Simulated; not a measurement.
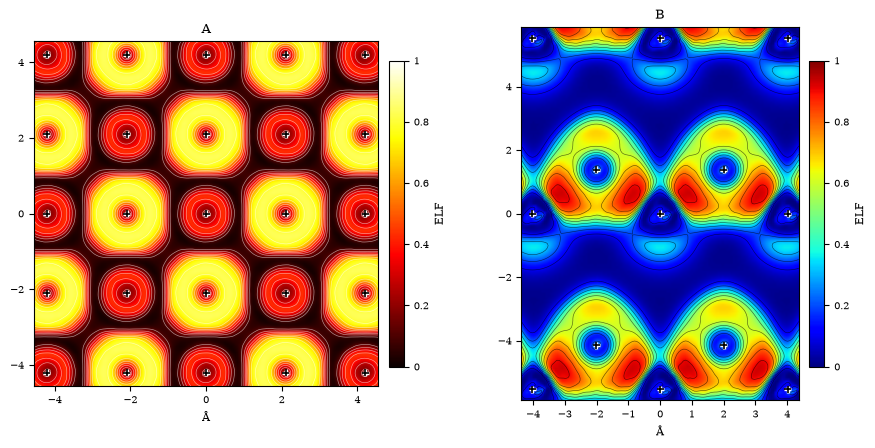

The electron localisation function of 2 systems, each on a plane through atoms (crosses mark nuclei in the plane).

Theory: DFT, r2SCAN, plane waves, PAW.

System 1: MgO, the (100) plane of the conventional cell. Space group Fm-3m; started from the rocksalt prototype, which need not be the ambient phase.

System 2: AlAs, the (100) plane of the conventional cell. Space group I-4m2; started from the measured structure prototype, which need not be the ambient phase; changed on purpose from its base cell (uniaxial z strain -2.7%); computed pressure about 2 GPa in this cell.

Which map belongs to which system?

Answer. Panel A is system 1, MgO: the plane holds Mg and O. Mg–O (2.10 Å): the ELF peaks at about 0.85 in the valence shell of O, 0.6 Å from its nucleus, and is about 0.35 at the midpoint: a closed-shell, largely ionic contact. Panel B is system 2, AlAs: the plane holds Al and As. Al–As (2.44 Å): the ELF peaks at about 0.95 between the atoms (a covalent bond).

Time and hardware: of two timed runs behind this (r2SCAN single point; inputs of 2 atoms), the shorter took 0.79 s of wall time and the longer 3 s, on 4 threads of Arm Neoverse V1 or Arm Neoverse V2. The hosts were shared, so the times are rough. The program was a development build.
